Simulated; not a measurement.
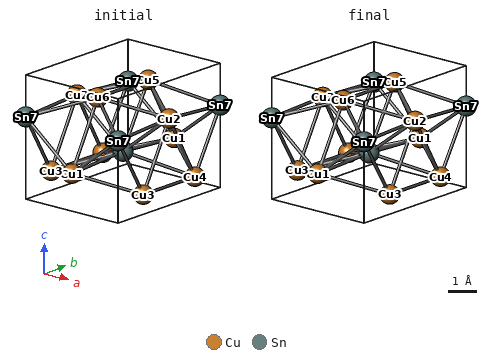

The structure of solid Cu3Sn (set up in Pmmn) before (left) and after (right) a relaxation, at one scale.

A ball-and-stick model of the cell of the calculation, seen from a free direction.

Case: biaxial strain in the a-b plane of +3.0 %; c and atoms relaxed.

Method: DFT r2SCAN, scalar-relativistic, plane waves, PAW.

Input file:
```yaml
crystal:
  lattice:
    - [4.397712506, 0.0, 0.0]
    - [0.0, 5.6466850805, 0.0]
    - [0.0, 0.0, 4.710126398]
  atoms:
    - { symbol: Cu, position: [0.5, 0.0, 0.3021072238] }
    - { symbol: Cu, position: [0.0, 0.5, 0.6978927762] }
    - { symbol: Cu, position: [0.0, 0.2476644311, 0.1580227289] }
    - { symbol: Cu, position: [0.0, 0.7523355689, 0.1580227289] }
    - { symbol: Cu, position: [0.5, 0.7476644311, 0.8419772711] }
    - { symbol: Cu, position: [0.5, 0.2523355689, 0.8419772711] }
    - { symbol: Sn, position: [0.0, 0.0, 0.6619404817] }
    - { symbol: Sn, position: [0.5, 0.5, 0.3380595183] }
basis:
  ecutwfc: 500
kpoints:
  mp_grid: { grid: [8, 8, 8] }
hamiltonian:
  xc: r2scan
scf:
  occupations: { method: gaussian, width: 0.1 }
output:
  forces: true
  stress: true
  eigenvalues: true
relax:
  adjacent_minimum: "off"
  f_tol: 0.008
  max_steps: 40
  cell: { stress_tol: 0.015, fix: [a, b, gamma] }
```

Launched with:
```bash
dft run input.yaml --threads 2 --pin off --max-ram 5120MiB --backend cpu --events-out ev --progress --plain --runs-dir out
```

Question: Describe what moved and what it gained.

Answer: The run was cut off at its time limit before it had confirmed the relaxation, so the last structure need not be the relaxed one. After 4 geometry steps the energy has fallen by 23.5 meV per cell of the calculation. Largest force component: 0.053 eV/Å at the start, 0.0011 eV/Å at the end. The pressure goes from −4.82 to −2.61 GPa. The largest moves relative to the cell, 0.027 Å, are those of Sn7 and Sn8. Sn8 goes along −c. By element the largest moves are Sn 0.027 Å, Cu 0.026 Å. The drawn cell changes as follows: a unchanged at 4.398 Å, b unchanged at 5.647 Å, c 4.710 → 4.615 Å (−2.0 %); the volume changes by −2.0 %. Near-neighbour distances that change, for instance: Cu1–Cu5 2.915 → 2.823 Å, Cu3–Sn7 2.723 → 2.685 Å, Cu3–Cu4 2.797 → 2.835 Å, Cu3–Cu4 (another image) 2.850 → 2.811 Å. The space group stays Pmmn (No. 59).

Cost: the r2SCAN cell relaxation behind this (8 atoms in its input) was stopped at its time limit after 5 min of wall time on 2 threads of Intel Xeon 6975P-C (Granite Rapids), with a peak memory of 1.4 GiB. The host was shared, so the time is rough. The program was a development build.
